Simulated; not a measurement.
Run report: CdS, band-structure calculation

The run: band-structure calculation of CdS (P1, 4 atoms in the cell). Method and program: DFT, PBE, all-electron LAPW, scalar-relativistic, no spin polarisation.

The structure derives from an entry of the Crystallography Open Database. It belongs to a series of runs on one base structure; here: equal xy, yz and zx shear strains of -3 %. Figures and captions count atoms from 1; the log counts them from 0 in places.

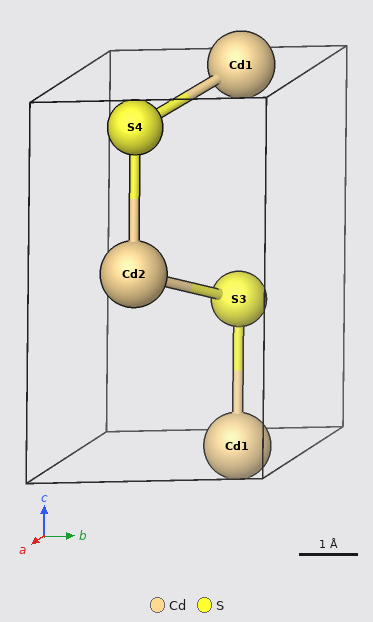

**Figure 1.** The structure (ball-and-stick view of the cell of the calculation, seen slightly off an axis; atoms are numbered from 1 in the order of the input).

### The input
```yaml
crystal:
  lattice:
    - [4.1347992034, -0.062021988, -0.062021988]
    - [-2.121112219, 3.6118521437, -0.0227016232]
    - [-0.101235, -0.101235, 6.749]
  atoms:
    - { symbol: Cd, position: [0.3333333333, 0.6666666667, 0.0] }
    - { symbol: Cd, position: [0.6666666667, 0.3333333333, 0.5] }
    - { symbol: S, position: [0.3333333333, 0.6666666667, 0.385] }
    - { symbol: S, position: [0.6666666667, 0.3333333333, 0.885] }
kpoints:
  mp_grid: { grid: [7, 7, 4] }
  band_path:
    path:
      - [0.0, 0.0, 0.0]
      - [0.0, 0.0, 0.5]
      - [-0.5, 0.5, 0.0]
      - [0.0, 0.0, 0.0]
      - [0.0, -0.5, 0.0]
      - [-0.5, 0.0, 0.5]
      - [0.0, 0.0, 0.0]
      - [-0.5, 0.0, 0.0]
      - [0.0, -0.5, 0.5]
    npoints: 5
scf:
  occupations: { method: fermi_dirac, width: 0.01 }
hamiltonian:
  xc: pbe
  pseudopotentials: { kind: all_electron, lapw: { basis_error: 0.001 } }
output:
  forces: true
  stress: true
  eigenvalues: true
```

Command:
```bash
dft run input.yaml --threads 1 --pin off --max-ram 4096MiB --backend cpu --events-out ev --progress --plain --runs-dir out
```

### Output
```
LAPW: plane waves up to 8.329 Å⁻¹, error target 1.0e-3 eV per atom; small_component_spin mean_spin; S in spheres of 1.063 Å, 14 of its electrons in bands, Dirac shells []; Cd in spheres of 1.388 Å, 20 of its electrons in bands, Dirac shells [] (how accurate: hamiltonian.pseudopotentials.lapw.basis_error, Limitations)
Engine: dft, aarch64-unknown-linux-gnu
Pseudopotentials: kind: all_electron
Pseudopotential: Cd, LAPW, valence charge 20, lapw/all_electron/scalar/gaussian/Cd, Koelling and Harmon's equation, gaussian nucleus
Pseudopotential: S, LAPW, valence charge 14, lapw/all_electron/scalar/gaussian/S, Koelling and Harmon's equation, gaussian nucleus
Functional definition: PBE
  parameter kappa = 0.804
  parameter beta = 0.06672455060314922
  exchange = pbe_x(kappa = kappa, mu = beta*pi^2/3)
  correlation = pbe_c(beta = beta)
Crystal: 4 atoms, lattice volume = 99.858 Å³
Basis set: ecut = 264.30195361993657 eV, 989 PW (Γ), exchange–correlation at level 2
Bands: 41, of which v1, the nominal top of the filled ones, is band 34 counted from 1 (33 counted from 0)
Symmetry: 1 space group operations
Space group: P1 (ITA 1), of the structure as read, at distance tolerance 4.6e-5 Å
k-points: 99 of 196 (time reversal used)
Non-local potential: Cd, projectors of the file, none
Non-local potential: S, projectors of the file, none
Initial density: superposition of atomic densities (chi_scale 0.1, normalization cell, long waves kept (reshape's long-wave potential 0.00 eV rms))
Initial wavefunctions: plane waves of lowest kinetic energy (no species holds an atomic orbital)
Functional: x = pbe(κ = 0.804, μ = 0.2195149727645171), c = pbe(β = 0.06672455060314922)
iter 1 solved again at ethr=4.47e-3 eV; its pass at ethr=1.00e-1 eV (dr2=3.04e0 eV) is discarded
SCF iter   1: F=—  HF=-326199.883984 eV  |F-HF|=—  |Δ(HF+E_count)|=         —  Δρ=3.86e-2  dr2=3.04e0  ethr=4.47e-3  ⟨swp⟩=2.0  Hψ=27723  notcnv=0
preconditioner: auto → Resta (q_TF=auto, 2.559 Å⁻¹)  ε∞=4.7  [insulator: Δε(μ)=1.733 eV  Ē_g=11.597 eV  σ=0.010 eV  W_gap=1.00  n_scr=30 (ndim 8)  ℏωp=22.3 eV  f_vac=0.139  D(μ)=0.00/eV (n_scr^D=0)  ε∞_Penn≈4.7]
SCF iter   2: F=—  HF=-326198.885044 eV  |F-HF|=—  |Δ(HF+E_count)|=   9.99e-1  Δρ=1.61e-2  dr2=4.89e-1  ethr=4.47e-3  ⟨swp⟩=2.9  Hψ=11933  notcnv=0
SCF iter   3: F=—  HF=-326198.794358 eV  |F-HF|=—  |Δ(HF+E_count)|=   9.07e-2  Δρ=8.02e-3  dr2=1.13e-1  ethr=7.19e-4  ⟨swp⟩=2.0  Hψ=11781  notcnv=0
iter 4 solved again at ethr=1.10e-5 eV; its pass at ethr=1.65e-4 eV (dr2=7.48e-3 eV) is discarded
SCF iter   4: F=—  HF=-326198.785568 eV  |F-HF|=—  |Δ(HF+E_count)|=         —  Δρ=2.50e-3  dr2=7.44e-3  ethr=1.10e-5  ⟨swp⟩=2.0  Hψ=20778  notcnv=0
the basis was enlarged: its passes take 70.2 KiB over the memory plan, 1 of 1 planned eigensolver slots
SCF iter   5: F=—  HF=-326198.784754 eV  |F-HF|=—  |Δ(HF+E_count)|=   8.14e-4  Δρ=8.04e-4  dr2=6.86e-4  ethr=1.09e-5  ⟨swp⟩=2.3  Hψ=11822  notcnv=0
SCF iter   6: F=—  HF=-326198.786050 eV  |F-HF|=—  |Δ(HF+E_count)|=   1.30e-3  Δρ=2.59e-4  dr2=1.03e-4  ethr=1.01e-6  ⟨swp⟩=3.0  Hψ=12511  notcnv=0
SCF iter   7: F=—  HF=-326198.786353 eV  |F-HF|=—  |Δ(HF+E_count)|=   3.03e-4  Δρ=5.87e-5  dr2=6.71e-6  ethr=1.52e-7  ⟨swp⟩=3.0  Hψ=12964  notcnv=0
SCF iter   8: F=—  HF=-326198.786375 eV  |F-HF|=—  |Δ(HF+E_count)|=   2.22e-5  Δρ=1.99e-5  dr2=7.97e-7  ethr=9.86e-9  ⟨swp⟩=3.0  Hψ=12468  notcnv=0
SCF iter   9: F=—  HF=-326198.786376 eV  |F-HF|=—  |Δ(HF+E_count)|=   1.30e-6  Δρ=7.20e-6  dr2=1.28e-7  ethr=1.17e-9  ⟨swp⟩=3.0  Hψ=12641  notcnv=0
SCF iter  10: F=-326198.786376 eV  HF=-326198.786376 eV  |F-HF|=2.25e-8  |Δ(HF+E_count)|=   3.53e-7  Δρ=3.31e-6  dr2=1.10e-8  ethr=1.89e-10  ⟨swp⟩=3.0  Hψ=12641  notcnv=0
SCF 1 converged in 10 iterations: F = -326198.786376 eV  dr2 = 1.10e-8
```

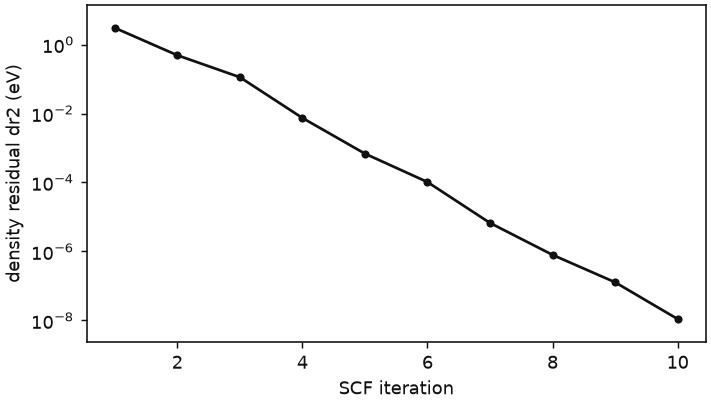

**Figure 2.** Convergence of the self-consistent field: density residual dr2 against the SCF iteration. The residual falls at every step.

```
NSCF: frozen V_eff on 41 k-points
SCF converged after 10 iterations
Free energy (F): -326198.786376 eV
Harris-Foulkes:  -326198.786376 eV  (|F-HF|=2.25e-8)
Internal energy: -326198.786376 eV  (E = F + TS)
E sigma→0 (E₀):  -326198.786376 eV
Fermi energy:    8.293053 eV
--- Per-component energies (eV) ---
  E_band       = -3460.049230
  E_kinetic    = 340778.519866
  E_xc         = -9816.571936
  E_electrostatic = -657160.734306  (all electrons and nuclei)
  E_smearing   = -0.000000  (= −TS)
  E_closure    = 0.000000  (closes the sum)
  E_atoms      = -326186.558096  (free atoms, spherical and without spin; not in F)
  Σ components = -326198.786376   (vs F -326198.786376, Δ=0.00e0)
  Basis errors (estimates in eV, not in F): energy 4.6e-4 per atom: plane waves 4.1e-4 (2.4e-4 summed), levels above the bands 3.1e-280, relativity 4.9e-8, radial functions 4.3e-5, core shells 5.1e-7; eigenvalues (radial functions only) 9.9e-7; not estimated: angular momenta, meshes, grids; target (lapw.basis_error) 1.0e-3; muffin-tin radii S 1.063 Å, Cd 1.388 Å
--- Forces (eV/Å), atoms counted from 1 ---
  atom   1  Cd     0.35119843     0.14863020     0.27700445
  atom   2  Cd    -0.06885236     0.13071990     0.26295546
  atom   3  S      0.10531402    -0.13069924    -0.25859222
  atom   4  S     -0.38765934    -0.14865052    -0.28137580
  max |Σ_I F_I| component: 8.11e-6 eV/Å
--- Stress (GPa, compression-positive) ---
        3.465528       1.309397       0.721853
        1.309397       3.408254       0.718363
        0.721853       0.718363       1.109271
  P = ⅓ Tr σ = 2.6610 GPa (26.610 kbar)
--- Band table (eV; the first three rows and the last of 99) ---
  k-point 0: bands = ["-196.7951", "-196.7929", "-141.5731", "-141.5726", "-141.5712", "-141.5694", "-141.5627", "-141.5588", "-93.6464", "-93.6425", "-54.7220", "-54.7206", "-54.7155", "-54.7145", "-54.7105", "-54.7089", "-4.6848", "-4.2705", "-0.0672", "-0.0505", "0.0019", "0.0161", "0.0320", "0.3834", "0.3889", "0.4751", "0.4769", "0.8258", "3.4371", "6.9084", "6.9944", "7.5740", "7.6010", "7.7207", "8.8654", "10.3718", "14.0015", "14.2569", "14.3985", "15.0323", "15.1117"]
  k-point 1: bands = ["-196.7951", "-196.7929", "-141.5731", "-141.5726", "-141.5712", "-141.5694", "-141.5627", "-141.5588", "-93.6464", "-93.6425", "-54.7220", "-54.7206", "-54.7155", "-54.7145", "-54.7105", "-54.7089", "-4.6228", "-4.3289", "-0.0612", "-0.0451", "0.0008", "0.0063", "0.0654", "0.3992", "0.4034", "0.4631", "0.4665", "0.5816", "4.0180", "6.6391", "7.0049", "7.0905", "7.4959", "7.5845", "9.7274", "10.4528", "13.8781", "14.0579", "14.3397", "14.6272", "14.7761"]
  k-point 2: bands = ["-196.7951", "-196.7929", "-141.5731", "-141.5726", "-141.5712", "-141.5694", "-141.5627", "-141.5588", "-93.6464", "-93.6425", "-54.7219", "-54.7207", "-54.7155", "-54.7145", "-54.7105", "-54.7089", "-4.4788", "-4.4695", "-0.0504", "-0.0354", "-0.0118", "-0.0107", "0.2349", "0.2396", "0.4292", "0.4297", "0.4436", "0.4462", "5.2561", "5.2610", "7.2139", "7.2550", "7.3229", "7.3607", "10.4517", "10.4650", "13.7406", "13.7587", "14.2525", "14.3721", "14.5716"]
  k-point 98: bands = ["-196.7951", "-196.7929", "-141.5731", "-141.5726", "-141.5712", "-141.5694", "-141.5627", "-141.5588", "-93.6464", "-93.6425", "-54.7221", "-54.7208", "-54.7157", "-54.7148", "-54.7106", "-54.7091", "-4.2946", "-4.1504", "0.0830", "0.1124", "0.1800", "0.2104", "0.3216", "0.3403", "0.4257", "0.4512", "0.5751", "0.9384", "3.8340", "4.3267", "5.4673", "5.6821", "6.3913", "6.8925", "11.4207", "12.1460", "12.9642", "13.6441", "14.4499", "14.9366", "15.6661"]
```

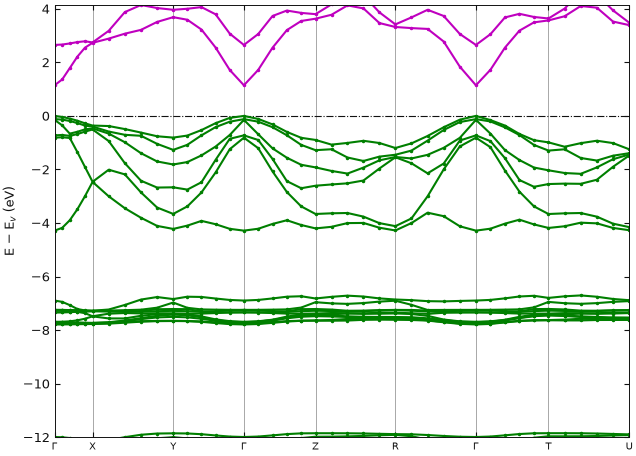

**Figure 3.** Band structure along Γ–X–Y–Γ–Z–R–Γ–T–U, with energies from the valence-band top. There is a gap of 1.14 eV on this path, direct, at Γ.

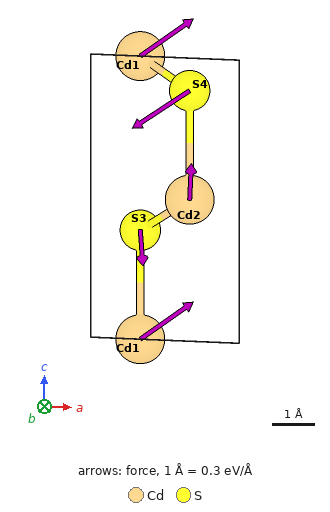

**Figure 4.** Forces on the atoms as pink arrows (ball-and-stick view of the cell of the calculation, along the b axis; atoms are numbered from 1 in the order of the input). The largest act on S4 (0.50 eV/Å); Cd1 (0.47 eV/Å); S3 (0.31 eV/Å); Cd2 (0.30 eV/Å). The geometry is not a stationary point of this energy.

### Key numbers

- outcome: converged
- space group (tolerance 0.01 Å): P1 (1)
- electrons in bands (core shells apart): 68
- free energy: −326198.7864 eV
- Fermi energy: 8.293 eV
- gap on the k-point mesh: 1.14 eV
- pressure: 2.66 GPa
- largest force (length of the vector): 0.502 eV/Å
- hardware: 1 thread of Arm Neoverse V2, 24 GiB of memory available, shared host
- wall time: 2.6 min
- peak memory: 0.72 GiB
